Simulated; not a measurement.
## Single-point calculation, with input and output: CdSe

CdSe (P6₃mc, 4 atoms in the cell), computed with DFT, PBE, plane waves, PAW, no spin polarisation.

The structure derives from an entry of the Crystallography Open Database. Some settings of this run were made unusual or wrong on purpose. Figures and captions count atoms from 1; the log counts them from 0 in places.

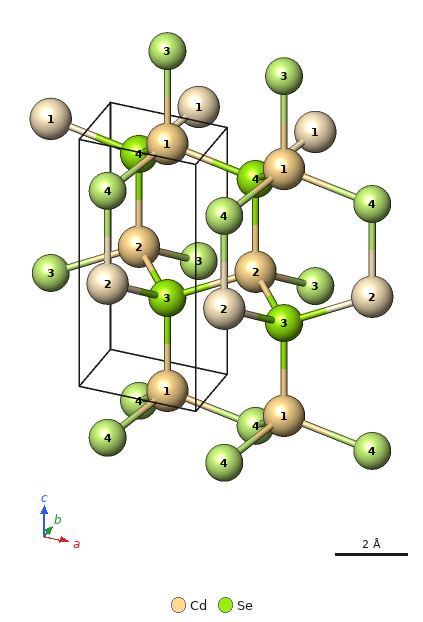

*The structure (ball-and-stick view of the cell of the calculation, repeated 2 × 1 × 1, seen slightly off an axis; neighbours outside the cell are drawn fainter; atoms are numbered from 1 in the order of the input).*

**Input**
```yaml
crystal:
  lattice:
    - [4.3837935973, 0.0, 0.0]
    - [-2.1918967987, 3.7964766202, 0.0]
    - [0.0, 0.0, 7.1529442853]
  atoms:
    - { symbol: Cd, position: [0.6666666667, 0.3333333333, -0.0003824326] }
    - { symbol: Cd, position: [0.3333333333, 0.6666666667, 0.4996175674] }
    - { symbol: Se, position: [0.6666666667, 0.3333333333, 0.3753824326] }
    - { symbol: Se, position: [0.3333333333, 0.6666666667, 0.8753824326] }
basis:
  ecutwfc: "50 eV"
kpoints:
  mp_grid: { grid: [12, 12, 6] }
hamiltonian:
  xc: pbe
scf:
  occupations: { method: gaussian, width: 0.02 }
  max_iter: 50
output:
  forces: true
  eigenvalues: true
  stress: true
```

Launch command:
```bash
dft run input.yaml --threads 4 --pin off --max-ram 9216MiB --backend cpu --events-out ev --progress --plain --runs-dir out
```

**The program's output**
```
Warning: basis.ecutwfc = 50 eV is below the records' recommended 420 eV, and the density's cutoff is lower with it unless basis.ecutrho_ratio is high enough to keep the records' density cutoff: compare with a run at a higher cutoff
Engine: dft, aarch64-unknown-linux-gnu
Pseudopotentials: kind: paw
Pseudopotential: Cd, paw, valence charge 20, recommended cutoff 420 eV (normal), Cd.paw
Pseudopotential: Se, paw, valence charge 16, recommended cutoff 420 eV (normal), Se.paw
Functional definition: PBE
  parameter kappa = 0.804
  parameter beta = 0.06672455060314922
  exchange = pbe_x(kappa = kappa, mu = beta*pi^2/3)
  correlation = pbe_c(beta = beta)
Crystal: 4 atoms, lattice volume = 119.046 Å³
Basis set: ecut = 50 eV, 99 PW (Γ), exchange–correlation on 24×24×36 points (8 copies of the dense FFT grid, shifted against one another)
Bands: 44, of which v1, the nominal top of the filled ones, is band 36 counted from 1 (35 counted from 0)
Symmetry: 12 space group operations
Space group: P63mc (ITA 186), of the structure as read, at distance tolerance 4.9e-5 Å
k-points: 76 of 864 (time reversal used)
Non-local potential: Cd, projectors of the file, l = 0: 3, l = 1: 2, l = 2: 2, l = 3: 1
Non-local potential: Se, projectors of the file, l = 0: 2, l = 1: 2, l = 2: 3, l = 3: 1
PAW form: soft (Blöchl's): semilocal exchange-correlation on the pseudo side does not see the compensation charge
PAW one-centre angular grid: Cd, 590 points (default); XC on 64 Gauss nodes
PAW one-centre angular grid: Se, 590 points (default); XC on 64 Gauss nodes
Initial density: superposition of atomic densities (neutral atoms: chi_scale 0, normalization atom), corrected by the library's trained network
Initial wavefunctions: pseudopotential atomic-orbital guess
Functional: x = pbe(κ = 0.804, μ = 0.2195149727645171), c = pbe(β = 0.06672455060314922)
SCF iter   1: F=—  HF=-25336.204697 eV  |F-HF|=—  |Δ(HF+E_count)|=         —  Δρ=1.91e0  dr2=3.69e3  ethr=1.77e-3  ⟨swp⟩=1.0  Hψ=7315  notcnv=0
preconditioner: auto → LDOS  [metal: Δε(μ)=0.001 eV  Ē_g=10.516 eV  σ=0.020 eV  W_gap=0.04  n_scr=34 (ndim 8)  ℏωp=25.5 eV  f_vac=0.366  D(μ)=10.14/eV (n_scr^D=134)  β→1.0]
SCF iter   2: F=—  HF=-22018.676281 eV  |F-HF|=—  |Δ(HF+E_count)|=    3.32e3  Δρ=1.78e-1  dr2=6.22e1  ethr=1.77e-3  ⟨swp⟩=5.7  Hψ=15766  notcnv=0  defer=232
SCF iter   3: F=—  HF=-21980.990934 eV  |F-HF|=—  |Δ(HF+E_count)|=    3.77e1  Δρ=2.61e-2  dr2=1.68e0  ethr=1.77e-3  ⟨swp⟩=4.8  Hψ=8482  notcnv=0  defer=227
SCF iter   4: F=—  HF=-21980.057248 eV  |F-HF|=—  |Δ(HF+E_count)|=   9.34e-1  Δρ=6.42e-3  dr2=8.54e-2  ethr=1.77e-3  ⟨swp⟩=2.6  Hψ=5601  notcnv=0  defer=169
automatic band count: iteration 4 solves 43 bands in place of 44: the levels show a gap, and the empty bands left out lie too high to hold charge; the band table lists the bands solved (type scf.n_extra_bands for more)
SCF iter   5: F=—  HF=-21980.022595 eV  |F-HF|=—  |Δ(HF+E_count)|=   3.47e-2  Δρ=1.42e-3  dr2=5.57e-3  ethr=1.19e-4  ⟨swp⟩=1.0  Hψ=7315  notcnv=0
automatic band count: iteration 5 solves 44 bands in place of 43: the levels no longer show a gap clear of their residuals, so the SCF keeps every band
SCF iter   6: F=—  HF=-21980.020181 eV  |F-HF|=—  |Δ(HF+E_count)|=   2.41e-3  Δρ=1.91e-4  dr2=8.73e-5  ethr=7.74e-6  ⟨swp⟩=2.0  Hψ=4611  notcnv=0  defer=36
SCF iter   7: F=—  HF=-21979.965958 eV  |F-HF|=—  |Δ(HF+E_count)|=   5.42e-2  Δρ=7.27e-5  dr2=9.84e-6  ethr=1.21e-7  ⟨swp⟩=2.0  Hψ=5760  notcnv=0  defer=36
SCF iter   8: F=—  HF=-21979.965955 eV  |F-HF|=—  |Δ(HF+E_count)|=   3.39e-6  Δρ=1.51e-5  dr2=2.47e-7  ethr=1.37e-8  ⟨swp⟩=2.2  Hψ=4356  notcnv=0  defer=36
SCF iter   9: F=-21979.965955 eV  HF=-21979.965955 eV  |F-HF|=1.46e-9  |Δ(HF+E_count)|=   4.36e-8  Δρ=2.36e-6  dr2=7.94e-9  ethr=1.39e-10  ⟨swp⟩=7.6  Hψ=10912  notcnv=0
SCF 1 converged in 9 iterations: F = -21979.965955 eV  dr2 = 7.94e-9
  greatest PAW one-centre occupation: 1.417 electrons in one spin orbital (limit 2), on the Cd atom at site 1 (counted from 0), in its partial waves of l = 1
```

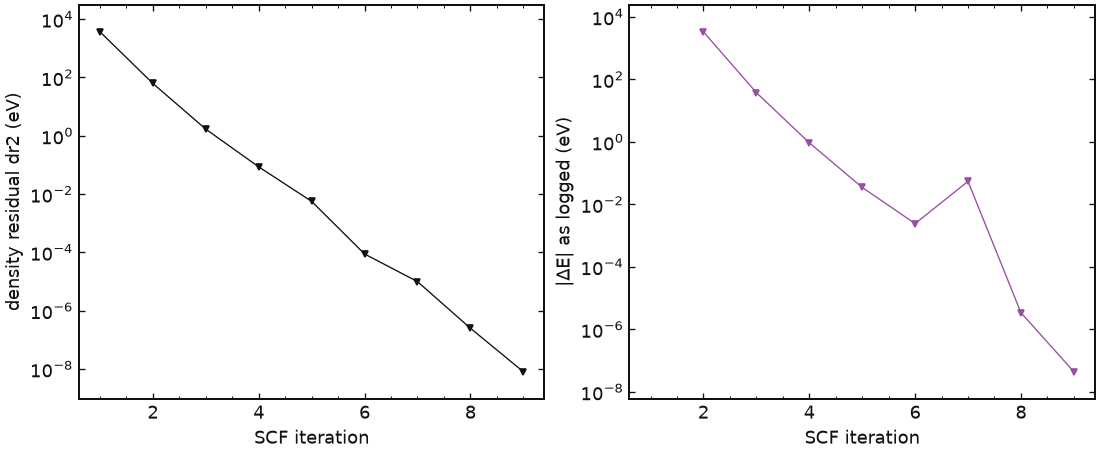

*Convergence of the self-consistent field: density residual dr2 and size of the energy change against the SCF iteration.*

The residual falls at every step.

```
SCF converged after 9 iterations
Free energy (F): -21979.965955 eV
Harris-Foulkes:  -21979.965955 eV  (|F-HF|=1.46e-9)
Internal energy: -21979.965179 eV  (E = F + TS)
E sigma→0 (E₀):  -21979.965567 eV
Entropy (-TS):   -0.000775 eV (-0.194 meV/atom)
Fermi energy:    15.031316 eV
--- Per-component energies (eV) ---
  E_band       = -2034.840532
  E_kinetic    = 1894.338054
  E_local      = -4184.930110  (includes V_loc(G=0)·N_el)
  E_nonlocal   = -545.716736
  E_hartree    = 1030.672351
  E_xc         = -897.678925
  E_vxc        = -1080.107648  (∫ρ·V_xc dr)
  E_paw        = -11097.796367  (= ΣΔE_a)
  E_vpaw       = -169.067507  (= ΣTr[D̂ρ^β])
  E_aug_tail   = -10.700923  (compensation charges beyond the density's cutoff)
  E_ewald      = -8168.152525
  E_smearing   = -0.000775  (= −TS)
  E_closure    = -0.000000  (closes the sum)
  Σ components = -21979.965955   (vs F -21979.965955, Δ=0.00e0)
--- Forces (eV/Å), atoms counted from 1 ---
  atom   1  Cd     0.00000000    -0.00000000    -2.98885567
  atom   2  Cd    -0.00000000     0.00000000    -2.98885567
  atom   3  Se    -0.00000000    -0.00000000     2.98159703
  atom   4  Se     0.00000000     0.00000000     2.98159703
  max |Σ_I F_I| component: 1.45e-2 eV/Å
--- Stress (GPa, compression-positive) ---
     -625.523763      -0.000000       0.000000
       -0.000000    -625.523763       0.000000
        0.000000       0.000000    -561.724405
  P = ⅓ Tr σ = -604.2573 GPa (-6042.573 kbar)
--- Band table (eV; the first three rows and the last of 76) ---
  k-point 0: bands = ["-146.3676", "-124.9465", "-101.0428", "-101.0428", "-95.8005", "-86.9439", "-86.9439", "-62.0802", "-61.2701", "-53.5431", "-33.2031", "-30.2892", "-30.2892", "-27.8569", "-27.8569", "-13.7491", "-13.7491", "-10.5124", "-8.6819", "-8.6819", "-7.7735", "-6.1666", "-6.1666", "-0.6163", "0.3692", "0.3692", "0.6153", "2.9118", "3.6011", "3.6011", "4.4879", "8.3530", "8.3530", "11.1543", "11.1543", "18.4101", "18.7917", "18.7917", "23.7602", "24.9639", "27.3889", "27.5965", "27.5965", "27.5984"]
  k-point 1: bands = ["-145.0563", "-125.2635", "-101.0256", "-101.0256", "-92.1929", "-86.9531", "-86.9531", "-61.8563", "-60.9692", "-53.4037", "-30.4265", "-30.4265", "-30.3368", "-30.3368", "-19.9962", "-12.9375", "-12.9375", "-9.2419", "-8.6007", "-8.6007", "-8.2859", "-6.5313", "-6.5313", "-0.7441", "0.3184", "0.3184", "2.9989", "3.2868", "3.6372", "3.6372", "6.5918", "8.4254", "8.4254", "11.0277", "11.0277", "18.5024", "18.7464", "18.7464", "23.7387", "24.6575", "27.5372", "27.5372", "27.5470", "27.5470"]
  k-point 2: bands = ["-150.1290", "-139.7906", "-106.9455", "-106.9455", "-102.7610", "-97.4740", "-97.4740", "-97.0102", "-62.5615", "-57.6704", "-45.8853", "-45.8853", "-43.3351", "-43.3351", "-30.2724", "-27.9368", "-25.0742", "-25.0742", "-20.8975", "-20.8975", "-11.7962", "-11.5586", "-11.5586", "-8.4265", "-8.4265", "-7.4435", "-0.5265", "-0.5265", "0.2098", "0.4131", "0.4131", "1.0825", "3.9121", "5.6358", "5.6358", "7.7011", "13.9568", "13.9568", "22.2224", "22.2926", "25.2708", "26.2062", "26.4570", "26.4570"]
  k-point 75: bands = ["-132.9017", "-132.9017", "-93.1296", "-93.1296", "-84.5639", "-84.5639", "-80.0703", "-80.0703", "-55.1567", "-55.1567", "-24.9951", "-24.9951", "-21.9418", "-21.9418", "-19.3836", "-19.3836", "-15.5882", "-15.5882", "-13.8684", "-13.8684", "-7.4317", "-7.4317", "-6.4935", "-6.4935", "-4.6773", "-4.6773", "3.6843", "3.6843", "7.4344", "7.4344", "9.2777", "9.2777", "9.7333", "9.7333", "13.7751", "13.7751", "14.4639", "14.4639", "21.6230", "21.6230", "26.8929", "26.8929", "28.7724", "28.7724"]
```

**Outcome**

```tsv
quantity	value
outcome	converged
space group (tolerance 0.01 Å)	P6₃mc (186)
electrons treated	72
free energy	−21979.9660 eV
Fermi energy	15.031 eV
gap on the k-point mesh	none (metallic)
pressure	−604.26 GPa
largest force (length of the vector)	2.989 eV/Å
hardware	4 threads of Arm Neoverse V1, 24 GiB of memory available, shared host
wall time	1.4 s (CPU time 5 s)
peak memory	0.32 GiB
```

**Diagnosis**

A setting was made wrong on purpose: a cutoff far too low (`basis.ecutwfc`). The plane-wave basis is far from complete, so energies, forces and above all the stress are wrong. The program still converged; that alone doesn't make its numbers results for the intended system. Warnings of the run: the cutoff is below the recommended one.
